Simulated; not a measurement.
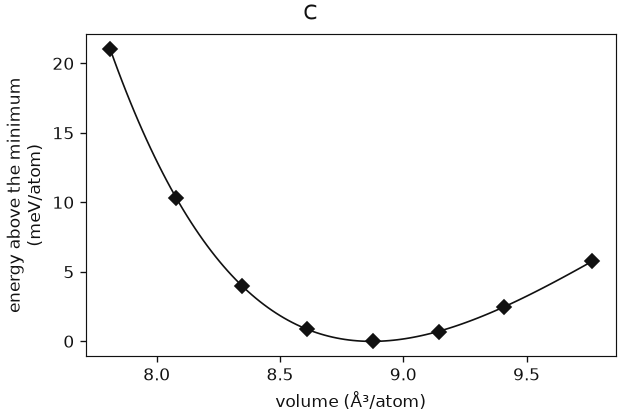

Plotted: energy above the minimum against volume for C, space group R-3m (No. 166).

Structure:
```yaml
crystal:
  lattice:
    - [2.13468, -1.23246, -0.01079]
    - [2.13468, 1.23246, -0.01079]
    - [-1.40161, 0.00000, 3.38107]
  atoms:
    - { symbol: C, position: [0.83337, 0.83337, 0.00011] }
    - { symbol: C, position: [0.16663, 0.16663, 0.99989] }
```

Method: third-order Birch-Murnaghan fit to density functional energies at scaled volumes of the given relaxed cell, shape and atoms relaxed at each volume (as far as symmetry leaves them free); energies count from the fitted minimum; plane waves with PAW datasets, Γ-centred k mesh. Level: PBE with D3(BJ), no spin polarisation.

```json
{"setting": "wave cutoff", "value": "420 eV"}
{"setting": "k mesh", "value": "14×14×8"}
{"setting": "occupations", "value": "Gaussian"}
{"setting": "smearing width", "value": "0.02 eV"}
```

Question: How stiff is the solid, and where is its volume at rest?

Answer: A third-order Birch–Murnaghan fit gives V0 = 8.87 Å³/atom, B0 = 31.9 GPa.

Caveats: a crossing between the sampled k points may be missed; coarse k mesh; pressure derivative unusual.

The computed values:

```tsv
volume (Å³/atom)	energy above the minimum (meV/atom)
7.811	21.0
8.078	10.3
8.344	4.0
8.610	0.9
8.877	0.0
9.143	0.7
9.409	2.5
9.764	5.8
```

Wall time of the runs with 2 atoms in the input, where recorded: PBE+D3(BJ) fixed-volume relaxation (7 runs), 21 to 25 s each; PBE+D3(BJ) cell relaxation, 37 s. They ran on one thread of Arm Neoverse V2. The times give a sense of scale, and aren't a controlled comparison. The hosts were shared, and the program was a development build.
